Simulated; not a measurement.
**Run report: NiGe, single-point calculation (part 1 of 2)**

The run: single-point calculation of NiGe (slab, 16 atoms in the cell). Method and program: DFT PBEsol, scalar-relativistic, plane waves, PAW, no spin polarisation.

The structure derives from an entry of the Crystallography Open Database. It belongs to a series of runs on one base structure; here: boundary: isolated. Figures and captions count atoms from 1; the log counts them from 0 in places.

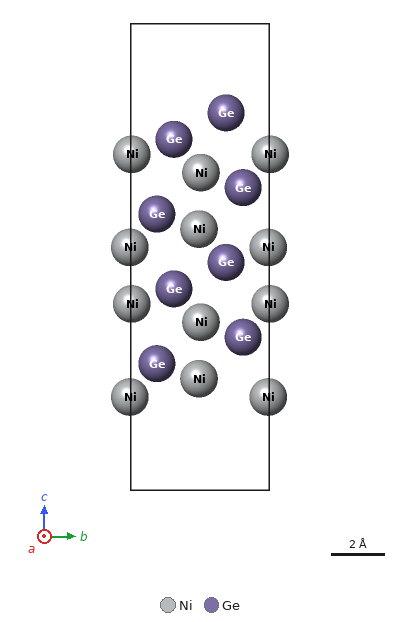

**Figure 1.** The structure (spheres-only view of the cell of the calculation, with the vacuum cut short, along the a axis). An atom can appear more than once, as a periodic image.

The input
```yaml
crystal:
  lattice:
    - [3.440016757, 0.0, 0.0]
    - [0.0, 5.3107948293, 0.0]
    - [0.0, 0.0, 25.901865288]
  atoms:
    - { symbol: Ni, position: [0.25, 0.992986533, 0.2895544362] }
    - { symbol: Ni, position: [0.25, 0.492986533, 0.316643857] }
    - { symbol: Ge, position: [0.75, 0.1883574517, 0.3389067196] }
    - { symbol: Ge, position: [0.25, 0.8116425483, 0.3780800712] }
    - { symbol: Ni, position: [0.75, 0.507013467, 0.4003429337] }
    - { symbol: Ni, position: [0.75, 0.007013467, 0.4274323546] }
    - { symbol: Ge, position: [0.25, 0.3116425483, 0.4496952171] }
    - { symbol: Ge, position: [0.75, 0.6883574517, 0.4888685687] }
    - { symbol: Ni, position: [0.25, 0.992986533, 0.5111314313] }
    - { symbol: Ni, position: [0.25, 0.492986533, 0.5382208521] }
    - { symbol: Ge, position: [0.75, 0.1883574517, 0.5604837147] }
    - { symbol: Ge, position: [0.25, 0.8116425483, 0.5996570663] }
    - { symbol: Ni, position: [0.75, 0.507013467, 0.6219199288] }
    - { symbol: Ni, position: [0.75, 0.007013467, 0.6490093497] }
    - { symbol: Ge, position: [0.25, 0.3116425483, 0.6712722122] }
    - { symbol: Ge, position: [0.75, 0.6883574517, 0.7104455638] }
  periodic: [true, true, false]
basis:
  ecutwfc: 420
kpoints:
  mp_grid: { grid: [10, 7, 1] }
hamiltonian:
  xc: pbesol
scf:
  occupations: { method: gaussian, width: 0.1 }
output:
  forces: true
  stress: true
  eigenvalues: true
```

Machine: 4 threads of Intel Xeon (Granite Rapids), 32 GiB of memory available, shared host.

Launched with:
```bash
dft run input.yaml --threads 4 --pin off --max-ram 10240MiB --backend cpu --events-out ev --progress --plain --runs-dir out
```

Log
```
Warning: crystal.periodic: the lattice vector that does not repeat stood 0.000° off the slab's normal, 25.902 Å along it as the deck builds it. The run solves the slab on a vector along the normal, 45.604 Å long, with every atom where it was (on the deck's vector they left 15.00 Å outside them, and the widest stretch free of ions among them is 1.01 Å). A fractional position that the run reports is one of the run's cell, which starts as this one, and not of the deck's: it goes into a deck with that cell's vectors. The slab on that cell runs as it stands in a deck that lists each atom with its symbol and moment, types crystal.periodic and leaves out crystal.checkpoint, crystal.saddle_side, crystal.structure_sha256, crystal.space_group, crystal.setting, crystal.reduce_to_primitive, crystal.supercell, crystal.defects and each atom's wyckoff. Where those keys changed the vectors of the plane, lay the indices of each lattice_plane and lattice_line anew on these rows. Along the normal they count this vector already. An outside_sphere can name other atoms there (type this run's as sites). In the order of the run's atom list the slab is: crystal.lattice: [[3.440016757, 0.0, 0.0], [0.0, 5.3107948293, 0.0], [0.0, 0.0, 45.60373057601924]]; position: [0.25, 0.9929865330000002, 0.1644602295747066]; position: [0.25, 0.49298653300000006, 0.17984639468507843]; position: [0.75, 0.18835745170000004, 0.19249118625600503]; position: [0.25, 0.8116425483000002, 0.21474074486023512]; position: [0.75, 0.5070134670000002, 0.22738553637436396]; position: [0.75, 0.007013467000000001, 0.24277170154153352]; position: [0.25, 0.31164254830000004, 0.2554164930556624]; position: [0.75, 0.6883574517000001, 0.27766605165989244]; position: [0.25, 0.9929865330000002, 0.290310843230819]; position: [0.25, 0.49298653300000006, 0.30569700834119085]; position: [0.75, 0.18835745170000004, 0.3183417999121174]; position: [0.25, 0.8116425483000002, 0.3405913585163475]; position: [0.75, 0.5070134670000002, 0.35323615003047637]; position: [0.75, 0.007013467000000001, 0.3686223151976459]; position: [0.25, 0.31164254830000004, 0.3812671067117747]; position: [0.75, 0.6883574517000001, 0.40351666531600483];
crystal.periodic: the lattice vector that does not repeat stood 0.000° off the slab's normal, 25.902 Å along it as the deck builds it. The run solves the slab on a vector along the normal, 45.604 Å long, with every atom where it was (on the deck's vector they left 15.00 Å outside them, and the widest stretch free of ions among them is 1.01 Å). A fractional position that the run reports is one of the run's cell, which starts as this one, and not of the deck's: it goes into a deck with that cell's vectors. The slab on that cell runs as it stands in a deck that lists each atom with its symbol and moment, types crystal.periodic and leaves out crystal.checkpoint, crystal.saddle_side, crystal.structure_sha256, crystal.space_group, crystal.setting, crystal.reduce_to_primitive, crystal.supercell, crystal.defects and each atom's wyckoff. Where those keys changed the vectors of the plane, lay the indices of each lattice_plane and lattice_line anew on these rows. Along the normal they count this vector already. An outside_sphere can name other atoms there (type this run's as sites). In the order of the run's atom list the slab is: crystal.lattice: [[3.440016757, 0.0, 0.0], [0.0, 5.3107948293, 0.0], [0.0, 0.0, 45.60373057601924]]; position: [0.25, 0.9929865330000002, 0.1644602295747066]; position: [0.25, 0.49298653300000006, 0.17984639468507843]; position: [0.75, 0.18835745170000004, 0.19249118625600503]; position: [0.25, 0.8116425483000002, 0.21474074486023512]; position: [0.75, 0.5070134670000002, 0.22738553637436396]; position: [0.75, 0.007013467000000001, 0.24277170154153352]; position: [0.25, 0.31164254830000004, 0.2554164930556624]; position: [0.75, 0.6883574517000001, 0.27766605165989244]; position: [0.25, 0.9929865330000002, 0.290310843230819]; position: [0.25, 0.49298653300000006, 0.30569700834119085]; position: [0.75, 0.18835745170000004, 0.3183417999121174]; position: [0.25, 0.8116425483000002, 0.3405913585163475]; position: [0.75, 0.5070134670000002, 0.35323615003047637]; position: [0.75, 0.007013467000000001, 0.3686223151976459]; position: [0.25, 0.31164254830000004, 0.3812671067117747]; position: [0.75, 0.6883574517000001, 0.40351666531600483];
Engine: dft, x86_64-unknown-linux-gnu
Pseudopotentials: kind: paw
Pseudopotential: Ni, paw, valence charge 18, recommended cutoff 420 eV (normal), Ni.paw
Pseudopotential: Ge, paw, valence charge 14, recommended cutoff 420 eV (normal), Ge.paw
Functional definition: PBEsol
  exchange = pbesol_x
  correlation = pbesol_c
Crystal: 16 atoms, lattice volume = 833.145 Å³
Basis set: ecut = 420 eV, 16335 PW (Γ), exchange–correlation on 48×72×640 points (8 copies of the dense FFT grid, shifted against one another)
Bands: 154, of which v1, the nominal top of the filled ones, is band 128 counted from 1 (127 counted from 0)
Symmetry: 2 space group operations
Space group: Pm (ITA 6), of the structure as read, at distance tolerance 9.4e-5 Å
k-points: 24 of 70 (time reversal used)
Non-local potential: Ni, projectors of the file, l = 0: 3, l = 1: 2, l = 2: 3, l = 3: 1
Non-local potential: Ge, projectors of the file, l = 0: 2, l = 1: 2, l = 2: 3, l = 3: 1
PAW form: soft (Blöchl's): semilocal exchange-correlation on the pseudo side does not see the compensation charge
PAW frozen core: Ni, regenerated for the run's functional, and the local potential with it (the file was generated under x = pbe(κ = 0.804, μ = 0.2195149727645171), c = pbe(β = 0.06672455060314922))
PAW frozen core: Ge, regenerated for the run's functional, and the local potential with it (the file was generated under x = pbe(κ = 0.804, μ = 0.2195149727645171), c = pbe(β = 0.06672455060314922))
PAW one-centre angular grid: Ni, 590 points (default); XC on 64 Gauss nodes
PAW one-centre angular grid: Ge, 590 points (default); XC on 64 Gauss nodes
Initial density: superposition of atomic densities (neutral atoms: chi_scale 0, normalization atom), corrected by the library's trained network
Initial wavefunctions: pseudopotential atomic-orbital guess
Functional: x = pbesol(κ = 0.804, μ = 0.12345679012345678), c = pbesol(β = 0.046)
SCF iter   1: F=—  HF=-80468.556764 eV  |F-HF|=—  |Δ(HF+E_count)|=         —  Δρ=1.07e-2  dr2=1.77e0  ethr=1.77e-3  ⟨swp⟩=10.1  Hψ=19330  notcnv=0  defer=188
preconditioner: auto → LDOS  [metal: Δε(μ)=0.028 eV  Ē_g=15.878 eV  σ=0.100 eV  W_gap=0.15  n_scr=152 (ndim 8)  ℏωp=17.8 eV  f_vac=0.705  D(μ)=7.59/eV (n_scr^D=32)  β→1.0]
SCF iter   2: F=—  HF=-80468.713412 eV  |F-HF|=—  |Δ(HF+E_count)|=   1.57e-1  Δρ=1.93e-2  dr2=2.01e0  ethr=6.90e-4  ⟨swp⟩=3.1  Hψ=8201  notcnv=0  defer=422
SCF iter   3: F=—  HF=-80468.504669 eV  |F-HF|=—  |Δ(HF+E_count)|=   2.09e-1  Δρ=8.40e-3  dr2=3.56e-1  ethr=6.90e-4  ⟨swp⟩=2.5  Hψ=4490  notcnv=0  defer=422
SCF iter   4: F=—  HF=-80468.463991 eV  |F-HF|=—  |Δ(HF+E_count)|=   4.07e-2  Δρ=1.42e-3  dr2=1.06e-2  ethr=1.39e-4  ⟨swp⟩=3.7  Hψ=8017  notcnv=0  defer=422
SCF iter   5: F=—  HF=-80468.460368 eV  |F-HF|=—  |Δ(HF+E_count)|=   3.62e-3  Δρ=3.56e-4  dr2=7.49e-4  ethr=4.15e-6  ⟨swp⟩=3.2  Hψ=8462  notcnv=0  defer=416
SCF iter   6: F=—  HF=-80468.460556 eV  |F-HF|=—  |Δ(HF+E_count)|=   1.88e-4  Δρ=2.33e-4  dr2=3.46e-4  ethr=2.93e-7  ⟨swp⟩=2.9  Hψ=6897  notcnv=0  defer=416
SCF iter   7: F=—  HF=-80468.460621 eV  |F-HF|=—  |Δ(HF+E_count)|=   6.44e-5  Δρ=4.95e-5  dr2=3.31e-5  ethr=1.35e-7  ⟨swp⟩=2.7  Hψ=4956  notcnv=0  defer=416
SCF iter   8: F=—  HF=-80468.460902 eV  |F-HF|=—  |Δ(HF+E_count)|=   2.81e-4  Δρ=4.82e-5  dr2=1.65e-5  ethr=1.29e-8  ⟨swp⟩=2.9  Hψ=7020  notcnv=0  defer=416
SCF iter   9: F=—  HF=-80468.460904 eV  |F-HF|=—  |Δ(HF+E_count)|=   2.43e-6  Δρ=1.39e-5  dr2=2.00e-6  ethr=6.46e-9  ⟨swp⟩=2.6  Hψ=4789  notcnv=0  defer=416
SCF iter  10: F=—  HF=-80468.460906 eV  |F-HF|=—  |Δ(HF+E_count)|=   1.91e-6  Δρ=5.95e-6  dr2=3.57e-7  ethr=7.82e-10  ⟨swp⟩=3.1  Hψ=6657  notcnv=0  defer=416
SCF iter  11: F=—  HF=-80468.460907 eV  |F-HF|=—  |Δ(HF+E_count)|=   4.57e-7  Δρ=4.27e-6  dr2=2.42e-7  ethr=3.91e-11  ⟨swp⟩=22.1  Hψ=26234  notcnv=0
SCF iter  12: F=-80468.460907 eV  HF=-80468.460907 eV  |F-HF|=6.39e-8  |Δ(HF+E_count)|=   1.60e-7  Δρ=2.33e-6  dr2=6.13e-8  ethr=3.91e-11  ⟨swp⟩=7.3  Hψ=14810  notcnv=0
SCF 1 converged in 12 iterations: F = -80468.460907 eV  dr2 = 6.13e-8
  greatest PAW one-centre occupation: 1.002 electrons in one spin orbital (limit 2), on the Ni atom at site 0 (counted from 0), in its partial waves of l = 1
```

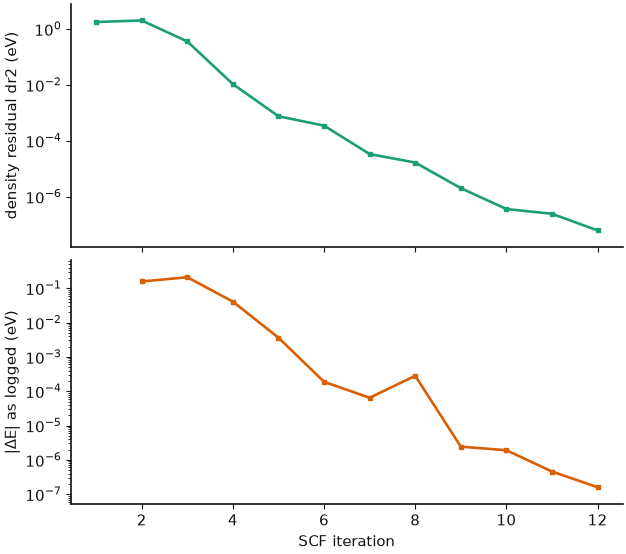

**Figure 2.** Convergence of the self-consistent field: density residual dr2 and size of the energy change against the SCF iteration. The residual falls almost steadily, with no more than small rises.

```
SCF converged after 12 iterations
Free energy (F): -80468.460907 eV
Harris-Foulkes:  -80468.460907 eV  (|F-HF|=6.39e-8)
Internal energy: -80468.418876 eV  (E = F + TS)
E sigma→0 (E₀):  -80468.439891 eV
Entropy (-TS):   -0.042031 eV (-2.627 meV/atom)
Fermi energy:    -4.419269 eV
--- Per-component energies (eV) ---
  E_band       = -8173.872670
  E_kinetic    = 3176.314599
  E_local      = -2501144.667962  (includes V_loc(G=0)·N_el)
  E_nonlocal   = 8481.490234
  E_hartree    = 1244726.420351
  E_xc         = -1277.023674
  E_vxc        = -1394.264859  (∫ρ·V_xc dr)
  E_paw        = -28620.707912  (= ΣΔE_a)
  E_vpaw       = -6745.711255  (= ΣTr[D̂ρ^β])
  E_aug_tail   = 0.006714  (compensation charges beyond the density's cutoff)
  E_ewald      = 1194180.826972
  E_core_change = 8.921801  (= ΣΔE_core)
  E_smearing   = -0.042031  (= −TS)
  E_closure    = 0.000000  (closes the sum)
  Σ components = -80468.460907   (vs F -80468.460907, Δ=0.00e0)
--- Forces (eV/Å), atoms counted from 1 ---
  atom   1  Ni     0.00000000     0.03587548     1.64988118
  atom   2  Ni    -0.00000000    -0.15384741     0.58404878
  atom   3  Ge     0.00000000     0.10994066    -1.24625356
  atom   4  Ge    -0.00000000    -0.24488533    -0.73996743
  atom   5  Ni     0.00000000     0.12993820    -0.00502950
  atom   6  Ni     0.00000000     0.03249340    -0.27702667
  atom   7  Ge     0.00000000     0.05372382     0.09700810
  atom   8  Ge    -0.00000000    -0.01266820     0.01662970
  atom   9  Ni    -0.00000000    -0.02362384    -0.05621751
  atom  10  Ni    -0.00000000    -0.00968827    -0.04043084
  atom  11  Ge    -0.00000000     0.12263663    -0.03564558
  atom  12  Ge     0.00000000    -0.08936111     0.22352113
  atom  13  Ni     0.00000000     0.15407600    -0.32090169
  atom  14  Ni    -0.00000000     0.22241328    -0.07044167
  atom  15  Ge    -0.00000000     0.07664726     0.28056695
  atom  16  Ge    -0.00000000    -0.40371242    -0.05980836
  max |Σ_I F_I| component: 6.70e-5 eV/Å
--- 2D stress c σ (N/m, compression-positive) ---
       -4.180574      -0.000000       0.000000
       -0.000000      -5.805897       0.000000
        0.000000       0.000000       0.000000
  P = ½ c Tr σ = -4.9932 N/m
--- Band table (eV; the first three rows and the last of 24) ---
```

The PBEsol single point behind this (16 atoms in its input) needed 63 s of wall time on 4 threads of Intel Xeon 6975P-C (Granite Rapids). The machine was shared, and the program was a development build.
